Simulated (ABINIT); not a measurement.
# Pt (Im-3m) in ABINIT: further runs, part 2 of 2

ABINIT 10.8.3 (patched build). The steps go on from the part before.

## (3) Band structure, PBEsol, spin-orbit coupling, no magnetisation

The input, run.abi:

```
# Datasets: ground state, then fixed potential
ndtset 2

# Pseudopotentials
pp_dirpath "./"
pseudos "Pt.GGA_PBE-JTH.xml"

# Structure
acell 5.1853131122 5.1853131122 5.1853131122
rprim
    -0.5773502692     0.5773502692     0.5773502692
     0.5773502692    -0.5773502692     0.5773502692
     0.5773502692     0.5773502692    -0.5773502692
ntypat 1
znucl 78
natom 1
typat 1
xred
     0.0000000000     0.0000000000     0.0000000000

# Plane-wave basis
ecut 16.0
pawecutdg 32.0
pawxcdev 0

# Exchange and correlation
ixc -116133

# Bands and occupations
occopt 3
tsmear 0.00183747

# Spin
nspinor 2
nspden 1
pawspnorb 1

# SCF cycle
nstep 100

# Output
iomode 3
prtwf 0
prteig 0
prtebands 0
enunit 1
prtden1 1
prtvha1 1
prtvclmb1 1
prtpot1 1

# Dataset 1
kptopt1 4
ngkpt1 12 12 12
nshiftk1 1
shiftk1 0.0 0.0 0.0
nband1 18
tolvrs1 1.0e-9

# Dataset 2: bands along G-H-N-G-P-H
iscf2 -2
getden2 1
nband2 30
nbdbuf2 8
tolwfr2 1.0e-11
kptopt2 -5
ndivsm2 5
prteig2 1
kptbounds2
     0.0000000000     0.0000000000     0.0000000000
     0.5000000000    -0.5000000000     0.5000000000
     0.0000000000     0.0000000000     0.5000000000
     0.0000000000     0.0000000000     0.0000000000
     0.2500000000     0.2500000000     0.2500000000
     0.5000000000    -0.5000000000     0.5000000000
```

Potentials or basis: JTH PAW PBE v2.0.

The run is started by

```console
abinit run.abi > log 2>&1
```

run.abo:

```text
.Version 10.8.3 of ABINIT
 DATASET    1 : space group I4 3 2 (#211); Bravais cI (body-center cubic)
================================================================================
 Values of the parameters that define the memory need for DATASET  1.
     intxc =       0    ionmov =       0      iscf =      17    lmnmax =      18
     lnmax =       6     mgfft =      20  mpssoang =       3    mqgrid =    3001
     natom =       1  nloc_mem =       2    nspden =       1   nspinor =       2
    nsppol =       1      nsym =      24    n1xccc =       1    ntypat =       1
    occopt =       3   xclevel =       2
       mpw =         370          nfft =        8000          nkpt =          88
 PAW method is used; the additional fine FFT grid is defined by:
   mgfftf=        30    nfftf =     27000
================================================================================
================================================================================

 DATASET    2 : space group I4 3 2 (#211); Bravais cI (body-center cubic)
================================================================================
 Values of the parameters that define the memory need for DATASET  2.
     intxc =       0    ionmov =       0      iscf =      -2    lmnmax =      18
     lnmax =       6     mgfft =      20  mpssoang =       3    mqgrid =    3001
     natom =       1  nloc_mem =       2    nspden =       1   nspinor =       2
    nsppol =       1      nsym =      24    n1xccc =       1    ntypat =       1
    occopt =       3   xclevel =       2
       mpw =         370          nfft =        8000          nkpt =          30
 PAW method is used; the additional fine FFT grid is defined by:
   mgfftf=        30    nfftf =     27000
================================================================================
================================================================================

--------------------------------------------------------------------------------
------------- Echo of variables that govern the present computation ------------
--------------------------------------------------------------------------------
 -outvars: echo values of preprocessed input variables --------
            acell      5.1853131122E+00  5.1853131122E+00  5.1853131122E+00 Bohr
              amu      1.95080000E+02
             ecut      1.60000000E+01 Hartree
           enunit           1
           getden1          0
           getden2          1
             iscf1         17
             iscf2         -2
                       outvar_i_n : Printing only first  50 k-points.
              ixc     -116133
           jdtset        1    2
                       outvar_i_n : Printing only first  50 k-points.
           kptopt1          4
           kptopt2         -5
         kptrlatt       12    0    0      0   12    0      0    0   12
          kptrlen1     6.22237573E+01
          kptrlen2     3.00000000E+01
            natom           1
            nband1         18
            nband2         30
           nbdbuf1          0
           nbdbuf2          8
           ndtset           2
           ndivsm1          0
           ndivsm2          5
            ngfft          20      20      20
          ngfftdg          30      30      30
             nkpt1         88
             nkpt2         30
          nspinor           2
            nstep         100
[... 570 lines left out ...]
  2.9817E-01  2.9817E-01  3.2416E-01  3.2416E-01  5.2135E-01  5.2135E-01
  5.8669E-01  5.8669E-01  6.0924E-01  6.0924E-01  8.4379E-01  8.4379E-01
  9.9266E-01  9.9266E-01  9.9470E-01  9.9470E-01  1.3188E+00  1.3188E+00
  1.5508E+00  1.5508E+00  1.6674E+00  1.6674E+00  1.6995E+00  1.6995E+00
 Non-SCF case, kpt   30 (  0.50000 -0.50000  0.50000), residuals and eigenvalues=
  1.98E-12  4.26E-12  4.19E-12  7.46E-12  5.81E-12  7.91E-12  7.04E-12  8.83E-12
  5.40E-12  7.82E-12  5.91E-12  6.62E-12  3.08E-12  3.91E-12  5.27E-12  9.96E-12
  4.06E-12  8.60E-12  7.08E-12  5.55E-12  4.06E-12  7.94E-12  7.03E-12  6.62E-12
  9.98E-12  1.02E-11  2.54E-10  5.07E-10  4.64E-09  7.34E-08
  7.2573E-02  7.2573E-02  7.2573E-02  7.2573E-02  3.0296E-01  3.0296E-01
  3.0296E-01  3.0296E-01  3.4083E-01  3.4083E-01  5.1116E-01  5.1116E-01
  6.0894E-01  6.0894E-01  6.0894E-01  6.0894E-01  7.5972E-01  7.5972E-01
  9.8979E-01  9.8979E-01  9.8979E-01  9.8979E-01  1.3082E+00  1.3082E+00
  1.6370E+00  1.6370E+00  1.7096E+00  1.7096E+00  1.7096E+00  1.7096E+00

--- !ResultsGS
iteration_state: {dtset: 2, }
comment   : Summary of ground state results
lattice_vectors:
- [ -2.9937419,   2.9937419,   2.9937419, ]
- [  2.9937419,  -2.9937419,   2.9937419, ]
- [  2.9937419,   2.9937419,  -2.9937419, ]
lattice_lengths: [   5.18531,    5.18531,    5.18531, ]
lattice_angles: [109.471, 109.471, 109.471, ] # degrees, (23, 13, 12)
lattice_volume:   1.0732554E+02
convergence: {deltae:  0.000E+00, res2:  0.000E+00, residm:  9.999E-12, diffor:  0.000E+00, }
etotal    :  -2.70798783E+01
entropy   :   0.00000000E+00
fermie    :   2.96973607E-01
cartesian_stress_tensor: null
pressure_GPa: null
xred      :
- [  0.0000E+00,   0.0000E+00,   0.0000E+00, Pt]
cartesian_forces: null
force_length_stats: {min: null, max: null, mean: null, }
...

 Integrated electronic density in atomic spheres:
 ------------------------------------------------
 Atom  Sphere_radius  Integrated_density
    1        2.51622          8.55015356

================================================================================

 ----iterations are completed or convergence reached----

 Mean square residual over all n,k,spin=   59.518E-13; max=  99.990E-13
 reduced coordinates (array xred) for    1 atoms
       0.000000000000      0.000000000000      0.000000000000

 cartesian coordinates (angstrom) at end:
    1      0.00000000000000     0.00000000000000     0.00000000000000
 length scales=  5.185313112200  5.185313112200  5.185313112200 bohr
              =  2.743949528511  2.743949528511  2.743949528511 angstroms
 Eigenvalues (   eV  ) for nkpt=  30  k points:
 kpt#   1, nband= 30, wtk=  1.00000, kpt=  0.0000  0.0000  0.0000 (reduced coord)
  -1.44394   -1.44394    4.16727    4.16727    4.16727    4.16727    5.12336    5.12336
   7.23688    7.23688    7.23688    7.23688   25.94613   25.94613   25.94613   25.94613
  25.94613   25.94613   32.24816   32.24816   35.04186   35.04186   35.04186   35.04186
  36.88655   36.88655   36.88655   36.88655   41.96713   42.03294
 kpt#   2, nband= 30, wtk=  1.00000, kpt=  0.0714 -0.0714  0.0714 (reduced coord)
  -1.03748   -1.03748    4.18045    4.18045    4.25252    4.25252    5.19087    5.19087
   6.93439    6.93439    7.35186    7.35186   25.84346   25.84346   26.48227   26.48227
  26.52023   26.52023   29.71762   29.71762   33.14090   33.14090   35.54926   35.54926
  36.18266   36.18266   38.65574   38.65684   42.42659   42.89746
 kpt#   3, nband= 30, wtk=  1.00000, kpt=  0.1429 -0.1429  0.1429 (reduced coord)
   0.10252    0.10252    4.27627    4.27627    4.43533    4.43533    5.44725    5.44725
   6.21831    6.21831    7.62967    7.62967   25.74030   25.74030   25.76384   25.76384
  27.43102   27.43102   27.70541   27.70541   31.03280   31.03280   33.24786   33.24786
  39.17535   39.17744   39.89235   39.89597   40.97345   43.06604
 kpt#   4, nband= 30, wtk=  1.00000, kpt=  0.2143 -0.2143  0.2143 (reduced coord)
   1.66465    1.66465    4.35733    4.35733    4.58582    4.58582    5.47671    5.47671
[... 119 lines left out ...]
   2.78812    2.78812    2.85981    2.85981    5.17676    5.17676    7.83828    7.83828
   8.05686    8.05686   14.36646   14.36646   15.50696   15.50696   16.44334   16.44334
  26.95468   26.95468   27.64494   27.64494   27.65884   27.65884   35.49816   35.49816
  39.04772   39.04772   44.86965   44.86973   45.28097   45.28116
 kpt#  29, nband= 30, wtk=  1.00000, kpt=  0.4583 -0.3750  0.4583 (reduced coord)
   2.20008    2.20008    2.21432    2.21432    7.22980    7.22980    8.11365    8.11365
   8.82091    8.82091   14.18676   14.18676   15.96473   15.96473   16.57819   16.57819
  22.96067   22.96067   27.01174   27.01174   27.06706   27.06706   35.88723   35.88723
  42.19830   42.19830   45.37132   45.37132   46.24708   46.24708
 kpt#  30, nband= 30, wtk=  1.00000, kpt=  0.5000 -0.5000  0.5000 (reduced coord)
   1.97481    1.97481    1.97481    1.97481    8.24402    8.24402    8.24402    8.24402
   9.27445    9.27445   13.90950   13.90950   16.57013   16.57013   16.57013   16.57013
  20.67307   20.67307   26.93352   26.93352   26.93352   26.93352   35.59680   35.59680
  44.54638   44.54638   46.52178   46.52178   46.52178   46.52178

== END DATASET(S) ==============================================================
================================================================================

 -outvars: echo values of variables after computation  --------
            acell      5.1853131122E+00  5.1853131122E+00  5.1853131122E+00 Bohr
           etotal1    -2.7079878303E+01
            fcart1    -0.0000000000E+00 -0.0000000000E+00 -0.0000000000E+00
            rprim     -5.7735026920E-01  5.7735026920E-01  5.7735026920E-01
                       5.7735026920E-01 -5.7735026920E-01  5.7735026920E-01
                       5.7735026920E-01  5.7735026920E-01 -5.7735026920E-01
           strten1     3.3212170650E-04  3.3212170650E-04  3.3212170650E-04
                       0.0000000000E+00  0.0000000000E+00  0.0000000000E+00
 Calculation completed.
```

It took 59 s on 1 thread of Intel Xeon 6975P-C (Granite Rapids), shared host; peak memory 0.11 GiB.

What came out:

| Quantity | Value |
| --- | --- |
| Free energy | -736.8810 eV |
| Pressure | -9.8 GPa |
| Band gap on the k mesh | none (metal or under the smearing width) |
| Valence electrons inside the program's atomic spheres | Pt 8.55 (radii [1.3315] Å) |

Levels at the corners of the path, in eV from the Fermi level:
```tsv
point	band 7	band 8	band 9	band 10	band 11	band 12	band 13	band 14
Γ	-2.96	-2.96	-0.84	-0.84	-0.84	-0.84	17.87	17.87
H	0.16	0.16	1.19	1.19	5.83	5.83	8.49	8.49
N	-0.67	-0.67	0.06	0.06	1.13	1.13	6.23	6.23
Γ	-2.96	-2.96	-0.84	-0.84	-0.84	-0.84	17.87	17.87
P	-0.55	-0.55	-0.55	-0.55	4.74	4.74	8.64	8.64
H	0.16	0.16	1.19	1.19	5.83	5.83	8.49	8.49
```

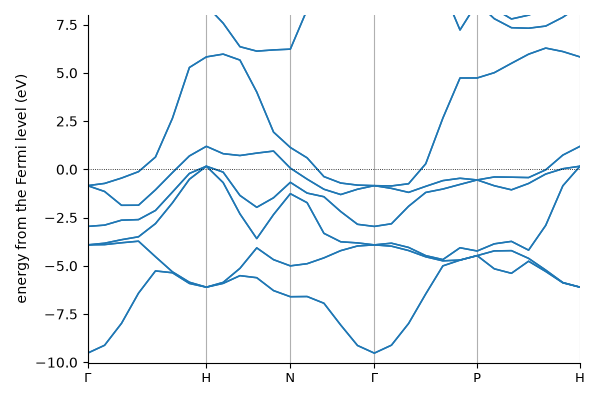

Bands along the path.

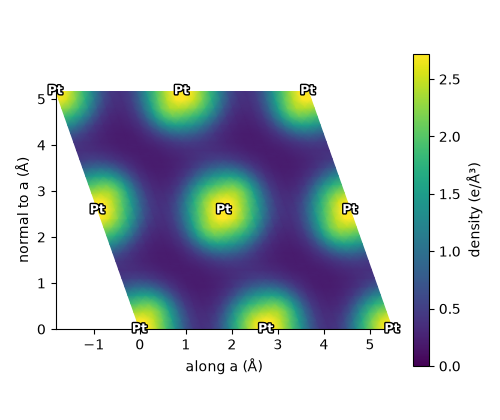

Electron density as the program wrote it (valence pseudo-density with compensation charges) in the ac plane at y = 0.000 (fractional), which holds Pt.

Caveat: the PAW data sets were made with another functional, which shifts forces and pressure a little.
